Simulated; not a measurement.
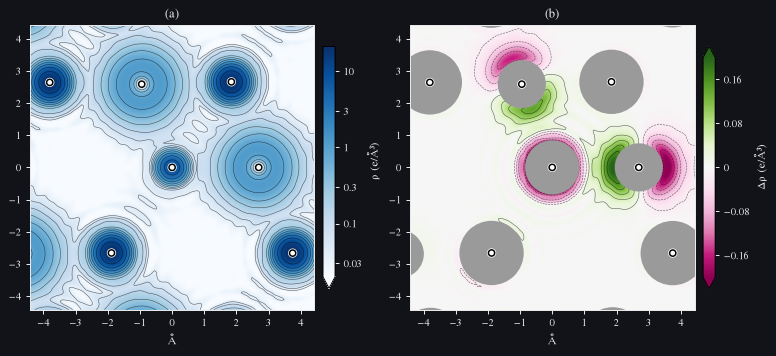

A point defect in Na2S, in a 36-site supercell (relaxed): (a) valence pseudo-density and (b) its difference from the perfect crystal, on a plane through the defect site (centre) and two of its neighbours; periodic copies of the defect may show near the edges. Circles mark nuclei; grey discs cover the cores in (b).

Host space group Fm-3m; k mesh 2×2×2, Gaussian smearing of 0.05 eV; spin-polarised. Periodic copies of the defect are only 9.3 Å apart, so its states may overlap. The defect started at one place with small seeded moments; other sites and spin states weren't tried.

The calculation used an electronic-structure code, DFT PBE, scalar-relativistic, plane waves, PAW.

Q: Which defect is it: Li on a sodium site, interstitial H or a sodium vacancy?

A: Li on a sodium site: the site holds an atom whose density differs from that of its host twins. Counted by group, the number of valence electrons is unchanged (the map also holds any semicore shells that the PAW files keep).

Run times: 3.6 min (neutral defect) and 21 s (perfect supercell), on 4 threads of Intel(R) Xeon(R) Platinum 8259CL CPU @ 2.50GHz (Skylake/Cascade Lake) (shared host).
